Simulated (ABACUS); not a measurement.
Geometry relaxation, with input and output: CaF$_{2}$ (part 2 of 2)

The same run, continued: CaF$_{2}$ (3 atoms in the cell); Kohn-Sham DFT of a periodic cell, LDA, PseudoDojo NC SR 0.4.1 LDA stringent, no spin polarisation (ABACUS 3.10.1); cutoff 1142.88 eV, 6×6×6 k-mesh, fermi-dirac of 0.05 eV. The structure derives from an entry of the Crystallography Open Database.

Geometry of the input (Å; fractional positions):
```
3.8622  0.0000  0.0000
1.9311  3.3448  0.0000
1.9311  1.1149  3.1535
Ca 0.0000  0.0000  0.0000
F  0.7500  0.7500  0.7500
F  0.2500  0.2500  0.2500
```

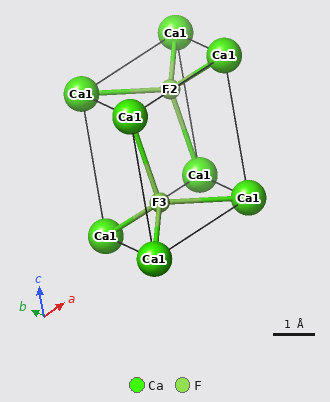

The geometry at step 1 of the log (ball-and-stick view of the cell of the calculation, seen slightly off an axis; atoms are numbered from 1 in the order of the input).

## The program's output, continued
```
 SETUP PLANE WAVES FOR WAVE FUNCTIONS
     energy cutoff for wavefunc (unit:Ry) = 84
              fft grid for wave functions = [ 45, 45, 45 ]
                    number of plane waves = 3839
                         number of sticks = 313

 PARALLEL PW FOR WAVE FUNCTIONS
     PROC   COLUMNS(POT)             PW
        1            313           3839
 --------------- sum -------------------
        1            313           3839

 SETUP NONLOCAL PSEUDOPOTENTIALS IN PLANE WAVE BASIS
 Ca non-local projectors:
 projector 1 L=0
 projector 2 L=0
 projector 3 L=1
 projector 4 L=1
 projector 5 L=2
 projector 6 L=2
 F non-local projectors:
 projector 1 L=0
 projector 2 L=0
 projector 3 L=1
 projector 4 L=1
 projector 5 L=2
      TOTAL NUMBER OF NONLOCAL PROJECTORS = 44

 Init Non-Local PseudoPotential table :
 Init Non-Local-Pseudopotential done.

                                     npwx = 3317

 Make real space PAO into reciprocal space.
       max mesh points in Pseudopotential = 1001
     dq(describe PAO in reciprocal space) = 0.01
                                    max q = 1104

 number of pseudo atomic orbitals for Ca is 3
WARNING: norm of atomic wavefunction # 3 of atomic type Ca is 0.998927, renormalized

 number of pseudo atomic orbitals for F is 2

 -------------------------------------------
 SELF-CONSISTENT
 -------------------------------------------
                                 init_chg = atomic

 PW ALGORITHM --------------- ION=   1  ELEC=   1--------------------------------

 Density error is 0.284289161414
                          Error Threshold = 0.01
----------------------------------------------------------
     Energy           Rydberg                 eV
----------------------------------------------------------
 E_KohnSham     -176.0773229057      -2395.6548801036
 E_Harris       -171.8582873986      -2338.2519571428
 E_Fermi        0.4622325391         6.2889963329
----------------------------------------------------------

 PW ALGORITHM --------------- ION=   1  ELEC=   2--------------------------------

 Density error is 0.163112866342
                          Error Threshold = 0.00118453817256
----------------------------------------------------------
     Energy           Rydberg                 eV
----------------------------------------------------------
 E_KohnSham     -176.1562239932      -2396.7283844725
 E_Harris       -178.7083173290      -2431.4513956665
 E_Fermi        0.7075741421         9.6270400898
----------------------------------------------------------

 PW ALGORITHM --------------- ION=   1  ELEC=   3--------------------------------

 Density error is 0.00267665680703
                          Error Threshold = 0.000679636943092
----------------------------------------------------------
     Energy           Rydberg                 eV
----------------------------------------------------------
 E_KohnSham     -176.1899020693      -2397.1865982049
 E_Harris       -175.8740160171      -2392.8887479765
 E_Fermi        0.7172379536         9.7585229906
----------------------------------------------------------

 PW ALGORITHM --------------- ION=   1  ELEC=   4--------------------------------

 Density error is 6.89457334131e-05
                          Error Threshold = 1.1152736696e-05
----------------------------------------------------------
     Energy           Rydberg                 eV
----------------------------------------------------------
 E_KohnSham     -176.1906260969      -2397.1964491059
 E_Harris       -176.1771490313      -2397.0130842212
 E_Fermi        0.7255215356         9.8712269054
----------------------------------------------------------

 PW ALGORITHM --------------- ION=   1  ELEC=   5--------------------------------

 Density error is 3.97090811114e-05
                          Error Threshold = 2.87273889221e-07
----------------------------------------------------------
     Energy           Rydberg                 eV
----------------------------------------------------------
 E_KohnSham     -176.1906426525      -2397.1966743555
 E_Harris       -176.1971086421      -2397.2846486572
 E_Fermi        0.7224269053         9.8291223011
----------------------------------------------------------

 PW ALGORITHM --------------- ION=   1  ELEC=   6--------------------------------

 Density error is 7.34331363836e-07
                          Error Threshold = 1.65454504631e-07
----------------------------------------------------------
     Energy           Rydberg                 eV
----------------------------------------------------------
 E_KohnSham     -176.1906478240      -2397.1967447171
 E_Harris       -176.1915877666      -2397.2095332931
 E_Fermi        0.7237319543         9.8468784038
----------------------------------------------------------

 PW ALGORITHM --------------- ION=   1  ELEC=   7--------------------------------

 Density error is 1.6444182078e-08
                          Error Threshold = 3.05971401598e-09
----------------------------------------------------------
     Energy           Rydberg                 eV
----------------------------------------------------------
 E_KohnSham     -176.1906480581      -2397.1967479028
 E_Harris       -176.1905728738      -2397.1957249676
 E_Fermi        0.7239072452         9.8492633585
----------------------------------------------------------

 PW ALGORITHM --------------- ION=   1  ELEC=   8--------------------------------

 Density error is 1.9384658802e-10
                          Error Threshold = 6.8517425325e-11
----------------------------------------------------------
     Energy           Rydberg                 eV
----------------------------------------------------------
 E_KohnSham     -176.1906480606      -2397.1967479371
 E_KS(sigma->0) -176.1906480606      -2397.1967479371
 E_Harris       -176.1906443063      -2397.1966968568
 E_band         -12.4965888804       -170.0248143371
 E_one_elec     -59.1707703673       -805.0596320442
 E_Hartree      42.7003337084        580.9678449359
 E_xc           -36.3930917519       -495.1534156630
 E_Ewald        -123.3271196499      -1677.9515451659
 E_entropy(-TS) -0.0000000000        -0.0000000000
 E_descf        0.0000000000         0.0000000000
 E_exx          0.0000000000         0.0000000000
 E_Fermi        0.7239306594         9.8495819253
----------------------------------------------------------

 charge density convergence is achieved
 final etot is -2397.1967479 eV
 EFERMI = 9.8495819253 eV

 STATE ENERGY(eV) AND OCCUPATIONS    NSPIN == 1
 1/4 kpoint (Cartesian) = 0.0000 0.0000 0.0000 (3287 pws)
       1       -31.3394     0.00925926
       2       -15.8831     0.00925926
       3       -14.9331     0.00925926
       4       -12.5176     0.00925926
       5       -12.5176     0.00925926
       6       -12.5176     0.00925926
       7        1.36791     0.00925926
       8        1.36791     0.00925926
       9        1.36791     0.00925926
      10        3.52008     0.00925926
      11        3.52008     0.00925926
      12        3.52008     0.00925926
      13        11.2220    1.11224e-14
      14        13.1522    1.90530e-31
      15        13.1522    1.90530e-31
      16        15.6480    4.00026e-53

 2/4 kpoint (Cartesian) = 0.044330 0.025594 0.018098 (3317 pws)
       1       -31.3253      0.0740741
       2       -15.9745      0.0740741
       3       -15.0289      0.0740741
       4       -12.5337      0.0740741
       5       -12.5337      0.0740741
       6       -12.3639      0.0740741
       7        1.51025      0.0740741
       8        1.51025      0.0740741
       9        1.63860      0.0740741
      10        3.18124      0.0740741
      11        3.38009      0.0740741
      12        3.38009      0.0740741
      13        11.9222    7.35996e-20
      14        13.2234    3.67326e-31
      15        13.2234    3.67326e-31
      16        15.3737    7.71664e-50

 3/4 kpoint (Cartesian) = 0.088661 0.051188 0.036196 (3305 pws)
       1       -31.2968      0.0740741
       2       -16.0821      0.0740741
       3       -15.3001      0.0740741
       4       -12.5655      0.0740741
       5       -12.5655      0.0740741
       6       -12.0377      0.0740741
       7        1.83342      0.0740741
       8        1.83342      0.0740741
       9        2.15671      0.0740741
      10        2.63132      0.0740741
      11        3.07830      0.0740741
      12        3.07830      0.0740741
      13        13.1554    1.43132e-30
      14        13.3571    2.53322e-32
      15        13.3571    2.53322e-32
      16        15.0569    4.35892e-47

 4/4 kpoint (Cartesian) = 0.13299 0.076782 0.054293 (3316 pws)
       1       -31.2825      0.0370370
       2       -16.0941      0.0370370
       3       -15.4751      0.0370370
       4       -12.5813      0.0370370
       5       -12.5813      0.0370370
       6       -11.8701      0.0370370
       7        2.03731      0.0370370
       8        2.03731      0.0370370
       9        2.37623      0.0370370
      10        2.42462      0.0370370
      11        2.89320      0.0370370
      12        2.89320      0.0370370
      13        13.4186    3.70078e-33
      14        13.4186    3.70078e-33
      15        14.0075    2.83972e-38
      16        14.5164    1.07899e-42

------------------------------------------------------------------------------------------
 TOTAL-FORCE (eV/Angstrom)
------------------------------------------------------------------------------------------
                       Ca1         0.0000000000         0.0000000000         0.0000000000
                        F1         0.0000000000         0.0000000000         0.0000000000
                        F2         0.0000000000         0.0000000000         0.0000000000
------------------------------------------------------------------------------------------

----------------------------------------------------------------
 TOTAL-STRESS (KBAR)
----------------------------------------------------------------
         2.4130349605         0.0000000000         0.0000000000
        -0.0000000000         2.4130349605         0.0000000000
         0.0000000000         0.0000000000         2.4130349605
----------------------------------------------------------------
 TOTAL-PRESSURE: 2.413035 KBAR

 --------------------------------------------
 !FINAL_ETOT_IS -2397.1967479371164700 eV
 --------------------------------------------
```

## Standard output
```
ABACUS v3.10.1

               Atomic-orbital Based Ab-initio Computation at UStc

 dft_functional readin is: pz
 dft_functional in pseudopot file is: SLAPWNOGXNOGC
 Please make sure this is what you need
 dft_functional readin is: pz
 dft_functional in pseudopot file is: SLA PW NOGXNOGC
 Please make sure this is what you need

%%%%%%%%%%%%%%%%%%%%%%%%%%%%%%%%%%%%%%%%%%%%%%%%%%%%%%%%%%%%%%%%%%%%%%%%%%%%%%%%%%%%%%%%%%%%%%%%%%%%%%%%%
 Warning: the number of valence electrons in pseudopotential > 2 for Ca: [Ar] 4s2
 Pseudopotentials with additional electrons can yield (more) accurate outcomes, but may be less efficient.
 If you're confident that your chosen pseudopotential is appropriate, you can safely ignore this warning.
%%%%%%%%%%%%%%%%%%%%%%%%%%%%%%%%%%%%%%%%%%%%%%%%%%%%%%%%%%%%%%%%%%%%%%%%%%%%%%%%%%%%%%%%%%%%%%%%%%%%%%%%%

 UNIFORM GRID DIM        : 45 * 45 * 45
 UNIFORM GRID DIM(BIG)   : 45 * 45 * 45
 ---------------------------------------------------------
 Self-consistent calculations for electrons
 ---------------------------------------------------------
 SPIN    KPOINTS         PROCESSORS  THREADS
 1       16              4           4
 ---------------------------------------------------------
 Use plane wave basis
 ---------------------------------------------------------
 ELEMENT NATOM       XC
 Ca      1
 F       2
 ---------------------------------------------------------
 Initial plane wave basis and FFT box
 ---------------------------------------------------------
 -------------------------------------------
 SELF-CONSISTENT :
 -------------------------------------------
 START CHARGE      : atomic
 ITER       ETOT/eV          EDIFF/eV         DRHO
 DA1     -2.39565488e+03   0.00000000e+00   2.8429e-01
 DA2     -2.39672838e+03  -1.07350437e+00   1.6311e-01
 DA3     -2.39718660e+03  -4.58213732e-01   2.6767e-03
 DA4     -2.39719645e+03  -9.85090099e-03   6.8946e-05
 DA5     -2.39719667e+03  -2.25249577e-04   3.9709e-05
 DA6     -2.39719674e+03  -7.03615844e-05   7.3433e-07
 DA7     -2.39719675e+03  -3.18573678e-06   1.6444e-08
 DA8     -2.39719675e+03  -3.43251765e-08   1.9385e-10
----------------------------------------------------------------
 TOTAL-STRESS (KBAR)
----------------------------------------------------------------
         2.4130349605         0.0000000000         0.0000000000
        -0.0000000000         2.4130349605         0.0000000000
         0.0000000000         0.0000000000         2.4130349605
----------------------------------------------------------------
 TOTAL-PRESSURE: 2.413035 KBAR
```

## Trajectory as extended XYZ (Å, eV, eV/Å), 3 frames, from step=0 to step=2
```
3
Lattice="3.8622 0.0000 0.0000 1.9311 3.3448 0.0000 1.9311 1.1149 3.1535" Properties=species:S:1:pos:R:3:forces:R:3 step=0 energy=-2397.12884 pressure_GPa=-6.67
Ca    0.0000    0.0000    0.0000    0.0000   0.0000   0.0000
F     5.7933    3.3448    2.3651    0.0000   0.0000   0.0000
F     1.9311    1.1149    0.7884    0.0000   0.0000   0.0000
3
Lattice="3.7901 0.0000 0.0000 1.8951 3.2823 0.0000 1.8951 1.0941 3.0946" Properties=species:S:1:pos:R:3:forces:R:3 step=1 energy=-2397.19146 pressure_GPa=-2.12
Ca    0.0000    0.0000    0.0000    0.0000   0.0000   0.0000
F     5.6852    3.2823    2.3210    0.0000   0.0000   0.0000
F     1.8951    1.0941    0.7737    0.0000   0.0000   0.0000
3
Lattice="3.7597 0.0000 0.0000 1.8798 3.2560 -0.0000 1.8798 1.0853 3.0697" Properties=species:S:1:pos:R:3:forces:R:3 step=2 energy=-2397.19675 pressure_GPa=0.24
Ca    0.0000    0.0000    0.0000    0.0000   0.0000   0.0000
F     5.6395    3.2560    2.3023    0.0000   0.0000   0.0000
F     1.8798    1.0853    0.7674    0.0000   0.0000   0.0000
```

## Key numbers

- outcome: converged
- space group (tolerance 0.01 Å): Fm-3m (225)
- electrons treated: 24
- free energy: −2397.1967 eV
- Fermi energy: 9.850 eV
- gap on the k-point mesh: 7.43 eV
- pressure: 0.24 GPa
- final volume: 37.58 Å³
- largest force (length of the vector) at the end: under 0.001 eV/Å
- final cell: a = 3.760 Å, b = 3.760 Å, c = 3.760 Å, α = 60.00°, β = 60.00°, γ = 60.00°
- hardware: 4 threads of AMD EPYC (Zen 4), 16 GiB of memory available, shared host
